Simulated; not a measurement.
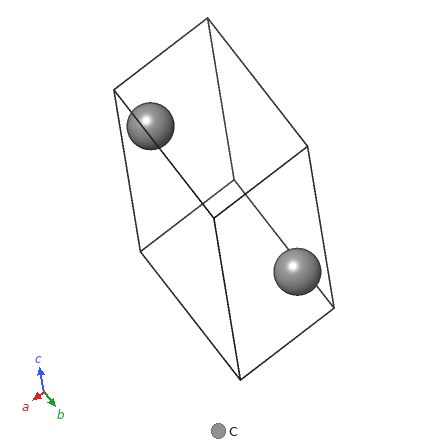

System: C, space group Fmmm (No. 69). The picture shows the cell.

Structure:
```
CELL_PARAMETERS angstrom
0.00000 2.13413 3.39640
1.23277 0.00000 3.39640
1.23277 2.13413 0.00000
ATOMIC_POSITIONS crystal
C 0.16669 0.83331 0.16669
C 0.83331 0.16669 0.83331
```

How it was computed, with an electronic-structure code: mode Grüneisen parameters, minus d ln(frequency) over d ln(volume), from cells at 0.98 and 1.02 times the rest volume with shape and atoms relaxed, modes matched by rank; plane waves with PAW datasets, Γ-centred k mesh. Level: PBE with D3(BJ), no spin polarisation.

- wave cutoff: 420 eV
- k mesh: 18×18×18
- occupations: Gaussian
- smearing width: 0.02 eV
- phonon method: linear response
- q mesh: 1×1×1

What does the calculation give for the mode Grüneisen parameters against frequency?

They run from −0.05 to 0.27.

| at | frequency (cm⁻¹) | γ |
| --- | --- | --- |
| (0 0 0) | 866.7 | −0.05 |
| (0 0 0) | 1534.8 | 0.27 |
| (0 0 0) | 1575.9 | 0.07 |

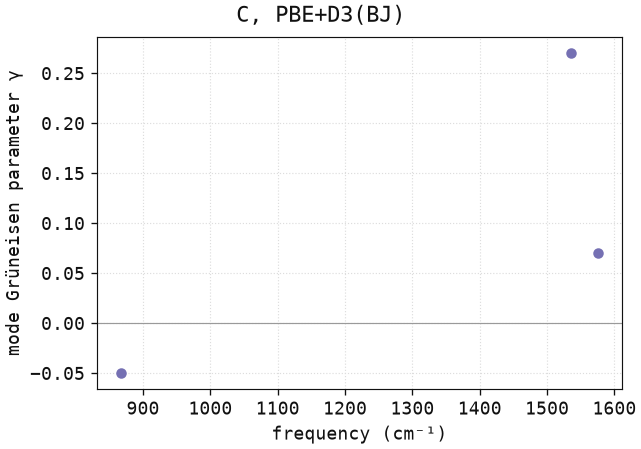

Keep in mind: a crossing between the sampled k points may be missed.

Wall-clock times: PBE+D3(BJ) phonon run (3 runs), 14 to 44 s each; PBE+D3(BJ) fixed-volume relaxation (2 runs, 2 atoms), 20 to 22 s each; PBE+D3(BJ) cell relaxation (2 atoms), 1.7 min. They ran on one thread of AMD EPYC 9R45 (Zen 5) or Arm Neoverse V1. The times give a sense of scale, and aren't a controlled comparison. The hosts were shared, and the program was a development build.
